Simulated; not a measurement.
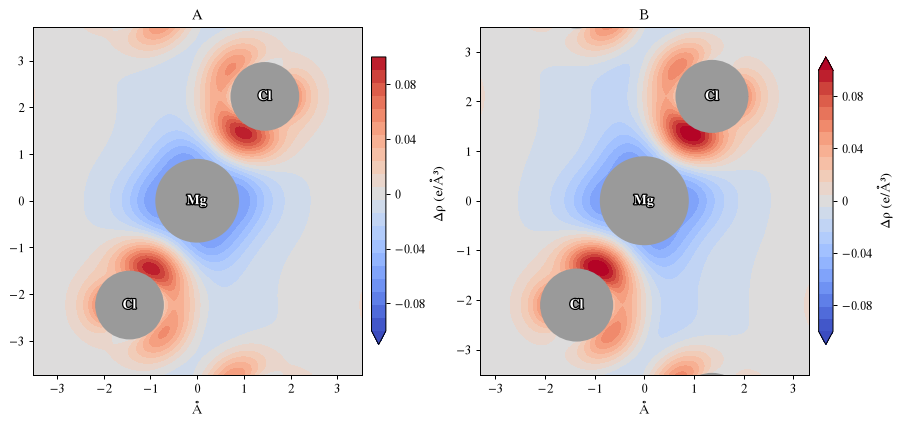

MgCl$_{2}$: deformation density on the (110) plane of the conventional cell at two volumes, with the same fractional coordinates and one colour scale. Grey discs cover the cores.

Space group P-3m1.

All numbers below come from DFT r2SCAN, scalar-relativistic, plane waves, PAW.

Question: How do the two volumes compare, and how does the bonding charge respond?

Answer: A is the larger cell: A has 120 % of the volume of B.
- From B to A, Cl–Mg goes from 2.51 to 2.66 Å, and Δρ at its midpoint from +0.05 to +0.04 e/Å³.
- The pressure is 0.2 GPa in B and −5.8 GPa in A.
- Bader charges in B: Mg +1.74 and Cl −0.87 e; in A: Mg +1.75 and Cl −0.88 e.
- The rearranged charge is 0.20 e an atom in B and 0.21 e in A.
- The scaled cell isn't relaxed: forces reach 0.9 eV/Å.

Run times: 18 s (base cell) and 21 s (scaled cell), on 1 thread of Intel(R) Xeon(R) 6975P-C (Granite Rapids), with other jobs on the host.
